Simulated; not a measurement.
## Electronic structure of Ni (cell with a defect) in real space

Ni (cell with a defect), 61 atoms, a = 8.97 Å, b = 8.97 Å, c = 8.97 Å, α = 101.09°, β = 101.09°, γ = 101.09°.

Spin-polarised.

The calculation used DFT PBE, scalar-relativistic, plane waves, PAW.

Core electrons are frozen (PAW), and the valence fields are smoothed inside the atomic spheres.

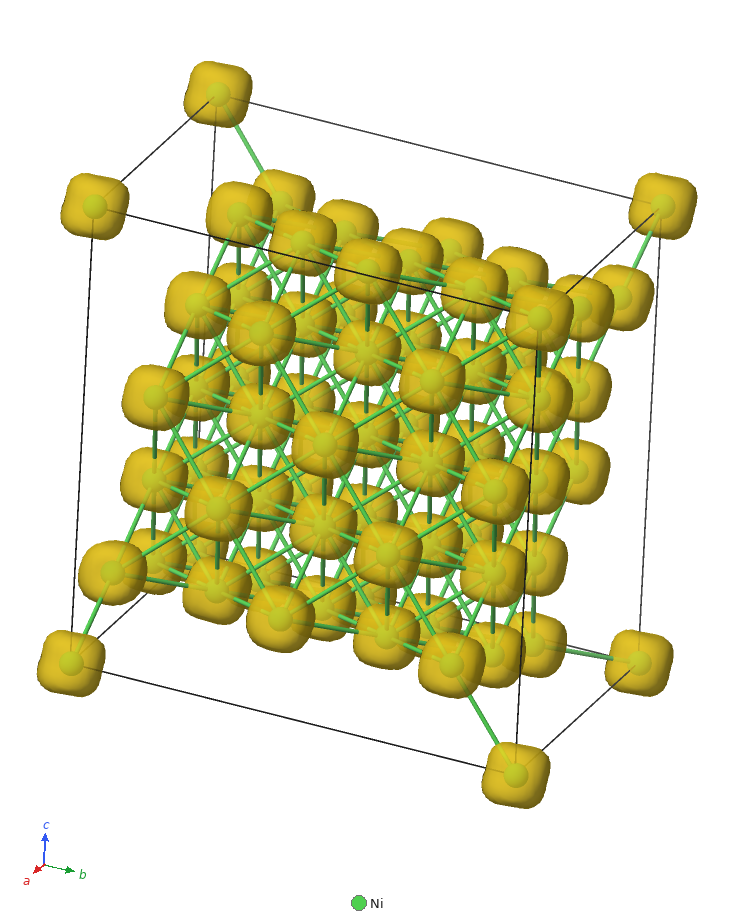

Figure 1. Isosurface of the spin density at +0.1 e/Å³ (yellow), seen slightly off an axis. Sticks mark near contacts.

Question: Which atoms carry the moments, and with what signs?

Answer: The largest spin moments sit on Ni: +0.7 μB (×61) in one cell of 61 atoms: parallel main moments (a ferromagnetic arrangement) in this solution. The cell of the calculation (61 atoms) carries 39.6 μB of net spin moment.

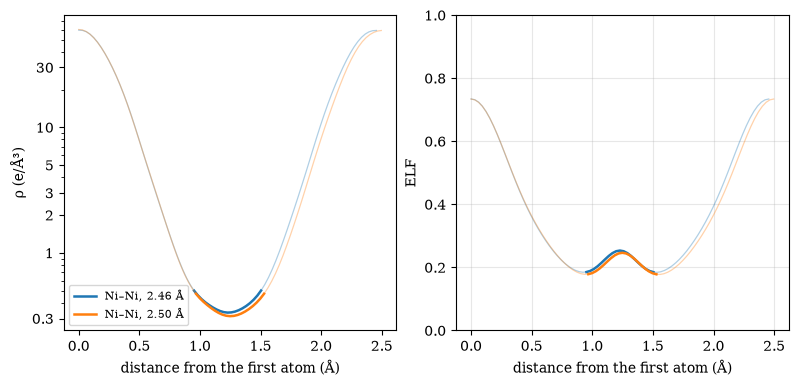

Figure 2. Valence electron density and ELF along straight lines between neighbouring atoms. Thin, pale parts lie inside the atomic spheres.

Question: Compare the contacts.

Answer: Ni–Ni (2.46 Å): ρ at the midpoint is about 0.33 e/Å³; the ELF is about 0.25 at the midpoint; no shared electron pair shows on this line.
Ni–Ni (2.50 Å): ρ at the midpoint is about 0.31 e/Å³; the ELF is about 0.25 at the midpoint (no shared electron pair shows on this line).

Question: Does the calculation give a band gap?

Answer: It is metallic or semimetallic at this level of theory: no gap opens.

The PBE relaxation behind this (61 atoms in its input) needed 16 min of wall time on 8 threads of Intel Xeon at 2.7 GHz, with a peak memory of 12 GiB. The command was `dft run input.yaml --threads 8 --pin off --max-ram 20480MiB --backend cpu --events-out ev --progress --plain --runs-dir out`. The host was shared with other jobs. The program was a development build.
